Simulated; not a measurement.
Given this structure:

```
Si
1.0
     2.68774    0.00000    0.00000
     0.00000    2.68774    0.00000
     0.00000    0.00000    3.61099
Si
2
Direct
  0.00000 0.00000 0.00000
  0.50000 0.50000 0.50000
```

**What does this file describe?**

The element is silicon. It belongs to space group I4/mmm (No. 139) and has a body-centred tetragonal lattice. The cell holds two atoms. The coordination shell of Si holds twelve Si in a cuboctahedral arrangement at 2.62 to 2.69 Å. The bonds build a three-dimensional framework.

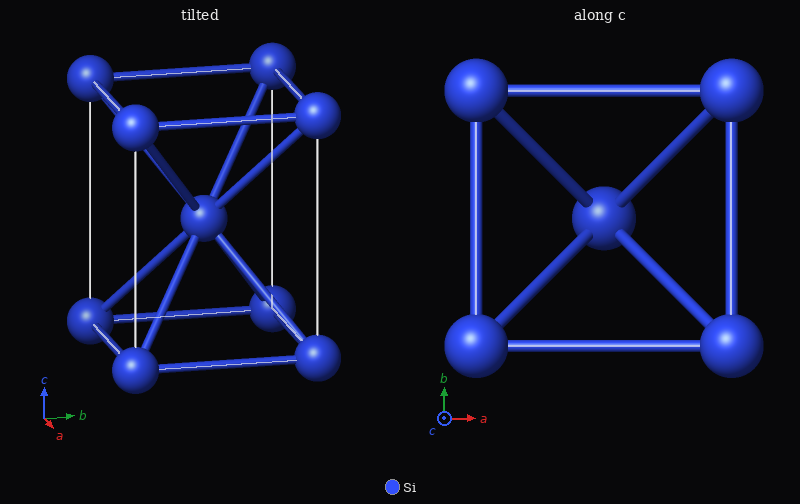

This ball-and-stick model is shown slightly off an axis and along the c axis. The parallelepiped is the conventional unit cell.

Provenance: a structure listed in the Materials Project. The cell was then strained or its atoms displaced on purpose. The program was used for an electronic-structure calculation on it.

At this level of theory the cell isn't at rest (compressed, at 5 GPa), so its distances can differ from those at equilibrium, the more so the softer the solid.

Timing: the PBE+D3(BJ) single point behind this needed 5.3 s of wall time on 2 threads of Intel Xeon at 2.7 GHz, with a peak memory of 0.49 GiB. Launch command: `dft run input.yaml --threads 2 --pin off --max-ram 5120MiB --backend cpu --events-out ev --progress --plain --runs-dir out`. The host was shared, and the program was a development build.
